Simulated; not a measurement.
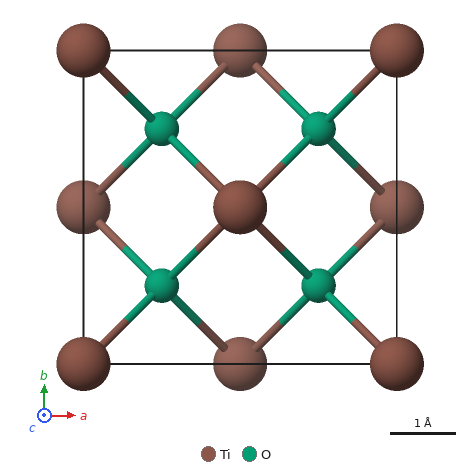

This ball-and-stick model is shown along the c axis. One conventional unit cell is framed, with atoms on its boundary repeated.

Cell parameters: a = 4.83 Å, b = 4.83 Å, c = 4.83 Å, α = 90.00°, β = 90.00°, γ = 90.00°.

The composition is TiO2.

Which of the Bravais lattices applies?

Face-centred cubic.

To which atoms is each O bonded?

Four Ti in a tetrahedral arrangement at about 2.1 Å.

How do the bonded atoms link up through the crystal?

The bonds build a three-dimensional framework.

The structure comes from a structure listed in the Materials Project, with elements exchanged, so it need not be a known form of the compound. It was relaxed with the program, DFT PBE, scalar-relativistic, plane waves, PAW.

Run time: a run of the PBE cell relaxation behind this (3 atoms in its input) took 1.7 s of wall time on one thread of Intel Xeon 6975P-C (Granite Rapids), with a peak memory of 0.35 GiB. The host was shared, so the time is rough. The program was a development build.
